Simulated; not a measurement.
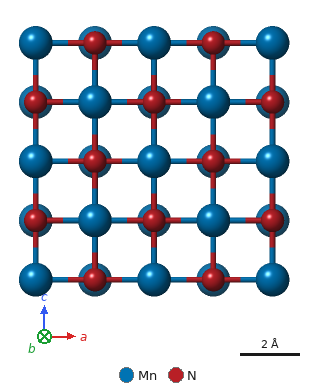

This is the input geometry for a relaxation of a crystal of MnN (a generated structure, set up in Fm-3m) (coarse preliminary run). The picture is a ball-and-stick view of the conventional cell (4 times the calculation's cell), repeated 2 × 1 × 2 with one cell outlined, seen along the b axis. Lengths and directions refer to the drawn axes.

Case: Hf → Mn on all its sites, cell and atoms relaxed.

The calculation used DFT r2SCAN, scalar-relativistic, plane waves, PAW.

The input:
```yaml
crystal:
  lattice:
    - [0.0, 2.0397619895, 2.0397619895]
    - [2.0397619895, 0.0, 2.0397619895]
    - [2.0397619895, 2.0397619895, 0.0]
  atoms:
    - { symbol: Mn, position: [0.0, 0.0, 0.0], spin: 3.36 }
    - { symbol: "N", position: [0.5, 0.5, 0.5] }
basis:
  ecutwfc: 500
kpoints:
  mp_grid: { grid: [8, 8, 8] }
hamiltonian:
  xc: r2scan
scf:
  occupations: { method: gaussian, width: 0.1 }
output:
  forces: true
  stress: true
  eigenvalues: true
  populations: true
magnetization:
  spin_polarized: true
relax:
  adjacent_minimum: "off"
  f_tol: 0.05
  max_steps: 60
  cell: { stress_tol: 0.5 }
```

Run as
```bash
dft run input.yaml --threads 1 --pin off --max-ram 2560MiB --backend cpu --events-out ev --progress --plain --runs-dir out
```

Where does the relaxation end?

Answer. The atoms keep their places relative to the cell (all moves are under 0.005 Å). The drawn cell changes as follows: a = b = c 4.080 → 4.195 Å (+2.8 %); the volume changes by +8.7 %. Some distances before and after: Mn1–N2 2.040 → 2.097 Å. The space group stays Fm-3m (No. 225). After 2 accepted moves (3 points after the start) the energy has fallen by 80.8 meV per cell of the calculation. All forces vanish by symmetry, so only the cell relaxes. The pressure goes from 17.79 to 0.10 GPa. The SCF was repeated once at an unchanged geometry on a basis and grid sized afresh for the cell, which shifted the energy by 1.6 meV per cell of the calculation at most. The run took 8.1 s on 1 thread of Oxide Virtual Turin-like Processor (Zen 5), with other jobs on the host, peak memory 0.42 GiB.

History of the run:

```tsv
step	E − E(0), meV/atom	pressure, GPa	volume, Å³/atom	note
0	0.00	17.79	8.487	
1	-25.24	10.40	8.780	
2	-39.57	0.05	9.228	
3	-40.39	0.10	9.228	same geometry, new basis
```

After the run, drawn alike:

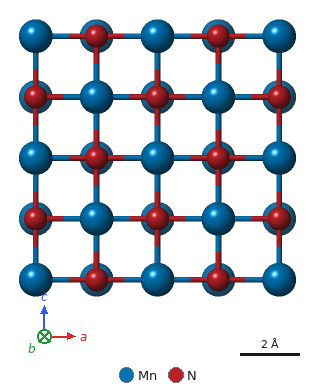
